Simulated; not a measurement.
The input:

```
crystal:
  lattice:
    - [0.0, 3.2778966219, 3.2778966219]
    - [3.2778966219, 0.0, 3.2778966219]
    - [3.2778966219, 3.2778966219, 0.0]
  atoms:
    - { symbol: Cd, position: [0.0, 0.0, 0.0] }
    - { symbol: Te, position: [0.25, 0.25, 0.25] }
basis:
  ecutwfc: 500
kpoints:
  mp_grid: { grid: [8, 8, 8] }
  band_path:
    path:
      - [[0.0, 0.0, 0.0], [-0.5, -0.5, 0.0], [-0.375, -0.375, 0.25]]
      - [[-0.375, 0.0, 0.375], [0.0, 0.0, 0.0], [0.0, 0.0, 0.5], [-0.5, -0.25, 0.25], [-0.5, -0.5, 0.0]]
    npoints: 14
hamiltonian:
  xc: r2scan
scf:
  occupations: { method: gaussian, width: 0.02 }
  n_extra_bands: 6
output:
  forces: true
  stress: true
  eigenvalues: true
  populations: true
  dos: { projected: true, de: 0.02, nscf_kmesh: { grid: [12, 12, 12] } }
  bader: true
```

Command:
```bash
dft run input.yaml --threads 1 --pin off --max-ram 2560MiB --backend cpu --events-out ev --progress --plain --runs-dir out
```

What will the band structure and density of states look like? The path is Γ–X–U|K–Γ–L–W–X.

The material is gapped. The gap along this path is 1.17 eV and direct: both edges lie at Γ. Three bands meet at the valence-band top at Γ: it is triply degenerate (spin aside). The top valence band spans 2.1 eV and the lowest conduction band 3.4 eV. The direct gaps are 1.17 eV at Γ, 6.64 eV at W and 2.94 eV at L.

Spin-orbit coupling is left out, which matters for Te.

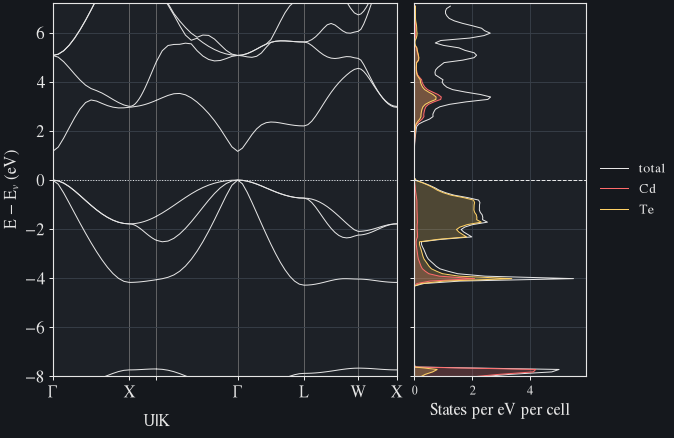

Band structure and density of states. Energies are counted from the top of the valence band. The partial curves are projected on Löwdin-orthogonalised atomic shells; they sum to less than the total at higher energies, where shells without a projector contribute.

Cost: a run of the r2SCAN single point behind this (2 atoms in its input) took 60 s (wall time) on one thread of Arm Neoverse V1, with a peak memory of 0.55 GiB. The host was shared with other jobs. The program was a development build.
